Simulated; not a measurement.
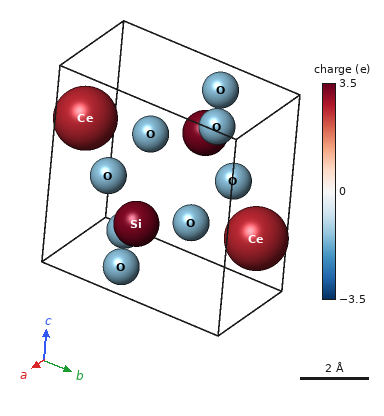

View slightly off an axis, drawn as a spheres-only model. Thin lines show the simulation cell, with boundary atoms drawn in all their periodic places. The atoms of this CeSiO4 cell are coloured by their Bader charge.

Theory: DFT, PAW plane waves, r2SCAN+U. Numerical settings: plane waves up to 500 eV, k-mesh 4×4×4, cold smearing of 0.097 eV, U = 4.55 eV and J = 0.56 eV on Ce f, no spin polarisation (a spin-restricted run, not always the ground state).

Q: Who donates electrons here and who accepts them?

A: Most positive: Si; most negative: O. Charges: about Ce +2.6 e; Si +3.3 e; O -1.5 e.

Note that this is a structure as deposited in the Crystallography Open Database, scaled to 101.6 % of the listed volume, and that it hasn't been relaxed. It went into a calculation with the program.

At this level of theory the cell isn't at rest (force components up to 1.2 eV/Å), so its distances can differ from those at equilibrium, the more so the softer the solid.

Time and hardware: the run behind this (12 atoms in its input) took 2.3 min of wall time on one thread (processor not recorded). The program was a development build.
